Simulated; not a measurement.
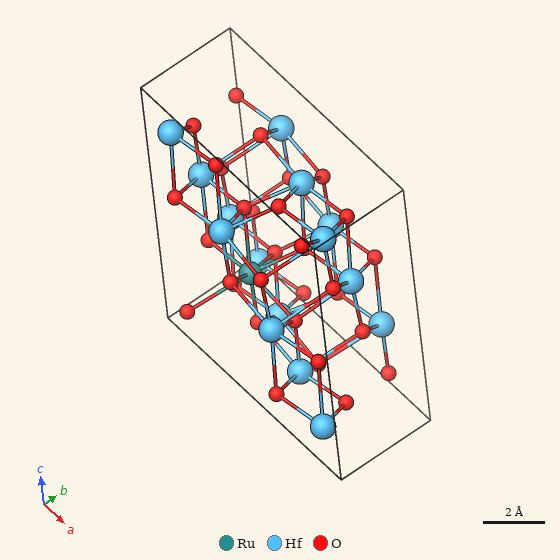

Shown here is a ball-and-stick view of the crystal, taken slightly off an axis. The frame is the supercell; atoms at its boundary are shown with their periodic copies. The host is HfO2, in a cell of 48 sites, and the cell is neutral.

> How does this supercell depart from the perfect host?

Ruthenium on a hafnium site (a substitutional impurity). It is bonded to eight O in a distorted cubic arrangement at about 2.0 to 2.5 Å. Some metal-metal contacts may not be counted.

Theory: DFT PBE, scalar-relativistic, plane waves, PAW. Numerical settings: plane waves to 420 eV, 2×2×2 k-mesh, Gaussian smearing of 0.01 eV, collinear spins.

> Does a spin moment come with the defect?

No net moment in this solution.

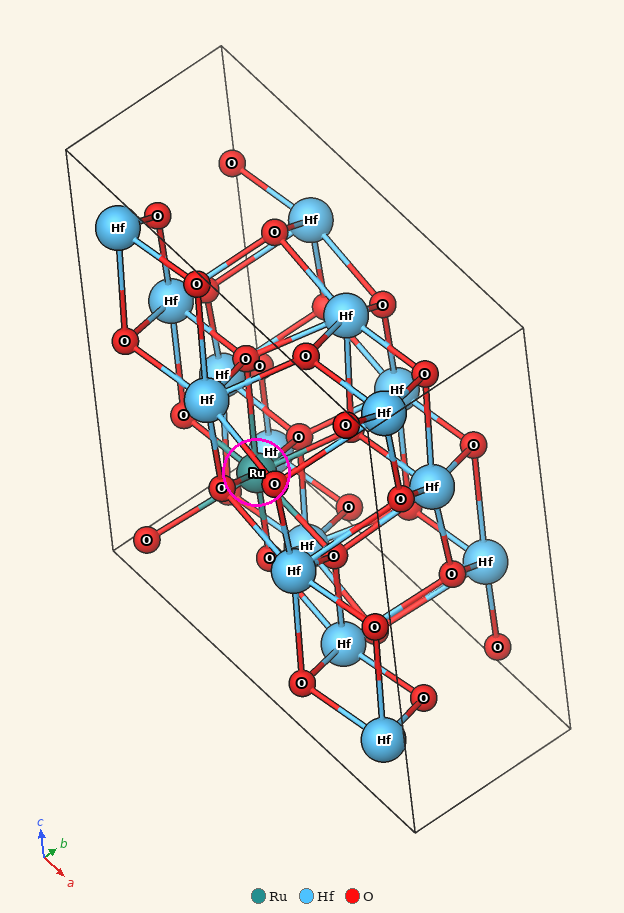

The same cell with a ring at the defect's site.

The atoms were relaxed in the host's cell with the program, DFT PBE, scalar-relativistic, plane waves, PAW.

Cost: the PBE relaxation behind this (48 atoms in its input) took 1.9 min of wall time on 4 threads of virtual AMD Turin (Zen 5), with a peak memory of 4.1 GiB. The machine was shared, so the time is rough. The program was a development build.
